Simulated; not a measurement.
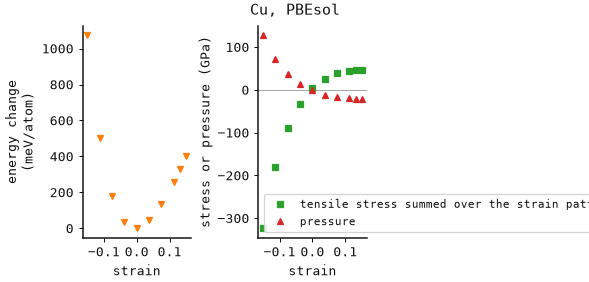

The plot gives the computed energy change, tensile stress summed over the strain pattern and pressure against strain for Cu, space group P6_3/mmc (No. 194).

Cell as given: a = 2.534 Å, b = 2.534 Å, c = 4.113 Å, α = 90.00°, β = 90.00°, γ = 120.00°; 2 atoms.

Method: homogeneous strain of a crystal along one Voigt pattern with engineering shear, fractional coordinates fixed, by plane-wave density functional theory with PAW datasets, free energies less that of the undisturbed cell, pressure positive in compression; scalar-relativistic. Level: PBEsol, no spin polarisation.

- wave cutoff: 350 eV
- k mesh: 24×24×12
- occupations: Gaussian
- smearing width: 0.15 eV
- k shift: (0, 0, 0) (mesh steps)
- start: as given
- strain pattern: (1, 1, 0, 0, 0, 0) (xx yy zz yz xz xy with engineering shear)

Tabulate the plotted points.

| strain | energy change (meV/atom) | tensile stress summed over the strain pattern (GPa) | pressure (GPa) |
| --- | --- | --- | --- |
| −0.1500 | 1073 | −324 | 127 |
| −0.1125 | 501 | −180 | 73 |
| −0.0750 | 182 | −90 | 37 |
| −0.0375 | 33 | −32 | 14 |
| 0.0000 | 0 | 4 | −1 |
| 0.0375 | 44 | 26 | −11 |
| 0.0750 | 137 | 38 | −17 |
| 0.1125 | 260 | 45 | −20 |
| 0.1312 | 329 | 47 | −21 |
| 0.1500 | 401 | 48 | −22 |

Note: cutoff under the advised one; reference crystal is not relaxed.

Timing: 10 of the runs behind this (PBEsol single point; inputs of 2 atoms) took 5.6 to 9.4 s of wall time each (median 6.7 s), on one thread of Intel Xeon Platinum 8375C (Ice Lake). Launch command: `dft run input.yaml --threads 1 --pin off --max-ram 2560MiB --backend cpu --events-out ev --progress --plain --runs-dir out`. The hosts were shared, and the program was a development build.
